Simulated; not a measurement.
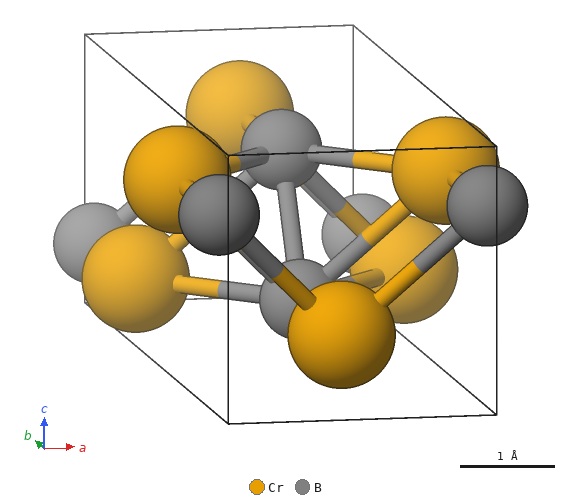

We look at a ball-and-stick model of the crystal slightly off an axis. Lines trace the edges of the conventional unit cell.

Cell parameters: a = 2.927 Å, b = 7.834 Å, c = 2.914 Å, α = 90.00°, β = 90.00°, γ = 90.00°.

Pairs joined by sticks: B–B up to 1.95 Å, B–Cr up to 2.72 Å (cut-off distances).

Q: What is the formula unit?

A: CrB. The cell holds 4 Cr, 4 B, counting shared atoms by their share.

Q: Give the crystal system and centring.

A: Base-centred orthorhombic.

Q: Which of the 230 space groups is it?

A: Cmcm (No. 63), with Cr on 4c and B on 4c.

Q: Is the bonded network molecular, chain-like, layered or three-dimensional?

A: The bonds build a three-dimensional framework.

The structure comes from a structure as deposited in the Crystallography Open Database. A relaxation with the program, DFT PBE, scalar-relativistic, plane waves, PAW gave the geometry drawn.

Run time: the PBE cell relaxation behind this (8 atoms in its input) took 5.2 min (wall time) on one thread of Intel Xeon at 2.5 GHz (Skylake/Cascade Lake), with a peak memory of 0.51 GiB. The host was shared with other jobs. The program was a development build.
